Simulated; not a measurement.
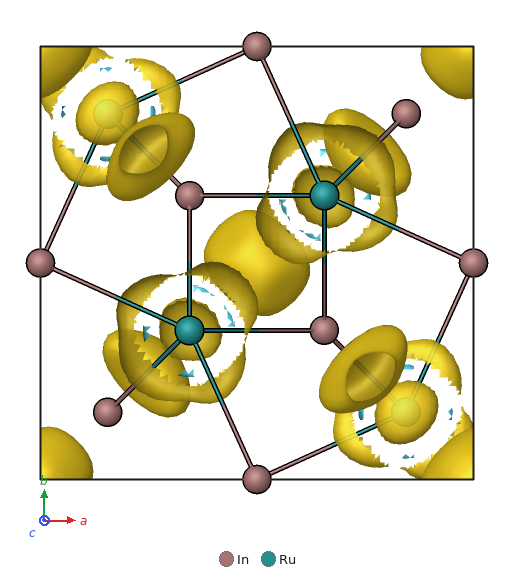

*In3Ru. Where the extra electron sits when 0.5 electron is added to the 16-atom cell of the calculation (uniform compensating background, atoms fixed); the change of density for each carrier, counted positive where the carrier is: yellow surfaces at +0.005 and cyan ones at −0.005 1/Å³, in the conventional cell seen along the c axis (the regions close to the nuclei are left out). Cores are masked to 0.9 Å (In) and 0.9 Å (Ru).*

Space group P4_2/mnm. The cell comes from a database of computed structures, not from a measurement.

All numbers below come from DFT r2SCAN, scalar-relativistic, plane waves, PAW.

In a PAW calculation such maps are meaningful between the atoms, not at the nuclei.

```
CELL_PARAMETERS angstrom
7.02862 0.00000 0.00000
0.00000 7.02862 0.00000
0.00000 0.00000 7.31361
ATOMIC_POSITIONS crystal
In 0.15528 0.15528 0.26350
In 0.65528 0.34472 0.76350
In 0.15528 0.15528 0.73650
In 0.84472 0.84472 0.73650
In 0.65528 0.34472 0.23650
In 0.50000 0.00000 0.00000
In 0.00000 0.50000 0.00000
In 0.34472 0.65528 0.76350
In 0.34472 0.65528 0.23650
In 0.84472 0.84472 0.26350
In 0.50000 0.00000 0.50000
In 0.00000 0.50000 0.50000
Ru 0.65590 0.65590 0.00000
Ru 0.15590 0.84410 0.50000
Ru 0.84410 0.15590 0.50000
Ru 0.34410 0.34410 0.00000
```

Where does the doped charge go?

Summed over atomic cells sized by the Bader volumes, the added electron divides as In about 80 % and Ru about 20 %; these cells fill 75 % (In) and 25 % (Ru) of the volume.
Over the whole cell, outside the cores, it is densest at the edge of the masked core of Ru.
The counter-flow of charge adds up to under 0.1 e for each carrier.
These are shares of the net change, screening included; the states that take the carrier can be more concentrated.

Run times: of two timed runs behind this (inputs of 16 atoms), the shorter took 3.2 min of wall time and the longer 3.4 min, on 4 threads of Arm Neoverse N1. Launch command: `dft run input.yaml --threads 4 --pin off --max-ram 8192MiB --backend cpu --events-out ev --progress --plain --runs-dir out`. The hosts were shared with other jobs. The program was a development build.
